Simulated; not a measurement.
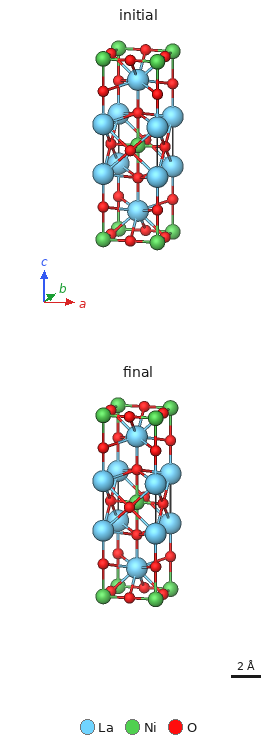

The structure of a crystal of La2NiO4 (set up in I4/mmm) (coarse preliminary run) before (top) and after (bottom) a relaxation, at one scale.

Style: ball-and-stick. Shown: the conventional cell (2 times the calculation's cell), slightly off an axis. Lengths and directions refer to the drawn axes.

All numbers below come from an electronic-structure code, DFT PBEsol, scalar-relativistic, plane waves, PAW. (plane-wave cutoff 420 eV; k-point mesh 8 × 8 × 8; occupations gaussian; smearing width 0.1 eV; collinear spin; cell and atoms relaxed; force threshold 0.05 eV/Å; at most 80 steps)

### Summarise the run.

Over 4 accepted moves (6 points after the start) the energy falls by 0.202 eV per cell of the calculation. Largest force component: 0.37 eV/Å at the start, 0.011 eV/Å at the end. Pressure: −9.03 GPa at the start and −0.24 GPa at the end. The line search rejected the trial step at point 1 of the run, counted from 0. The SCF was repeated once at an unchanged geometry on a basis and grid sized afresh for the cell, which shifted the energy by 13.8 meV per cell of the calculation at most. The largest moves relative to the cell, 0.009 Å, are those of La atoms. By element the largest moves are La 0.009 Å, O 0.002 Å. Ni stays in place. The volume changes by −6.0 %, with a = b 3.889 → 3.765 Å (−3.2 %), c 12.725 → 12.762 Å (+0.3 %). Among the contacts that change: La–O 2.802 → 2.718 Å, La–Ni 3.259 → 3.184 Å, Ni–O 1.944 → 1.882 Å, La–O 2.616 → 2.567 Å. The space group stays I4/mmm (No. 139). The run took 47 s on 8 threads of Arm Neoverse V2, with other jobs on the host, peak memory 0.81 GiB.
